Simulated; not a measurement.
System: Hf₂Si, space group I4/mcm (No. 140).

The given structure:
```yaml
crystal:
  lattice:
    - [-3.27535, 3.27535, 2.58282]
    - [3.27535, -3.27535, 2.58282]
    - [3.27535, 3.27535, -2.58282]
  atoms:
    - { symbol: Hf, position: [0.84351, 0.65649, 0.50000] }
    - { symbol: Hf, position: [0.34351, 0.84351, 0.18703] }
    - { symbol: Hf, position: [0.15649, 0.34351, 0.50000] }
    - { symbol: Hf, position: [0.65649, 0.15649, 0.81297] }
    - { symbol: Si, position: [0.75000, 0.75000, 0.00000] }
    - { symbol: Si, position: [0.25000, 0.25000, 0.00000] }
```

Method: volume and cell lengths of one structure relaxed by several density functionals; plane waves with PAW datasets, Γ-centred k mesh. All runs: no spin polarisation.

occupations Gaussian; smearing width 0.1 eV.

The space group named is that of the starting cell.

What does the calculation give for the volume by functional? The cases: PBE+D3(BJ); PBE; PBEsol.

PBEsol gives 18.169 Å³/atom, PBE+D3(BJ) 18.210 Å³/atom and PBE 18.758 Å³/atom.

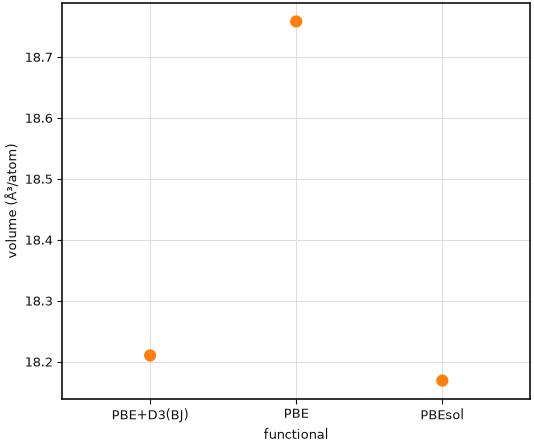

Run times: 3 of the runs behind this (inputs of 6 atoms) needed 2 to 3.6 min of wall time each, on 1 to 2 threads of AMD EPYC 7R13 (Zen 3) or Arm Neoverse V2. The hosts were shared with other jobs. The program was a development build.
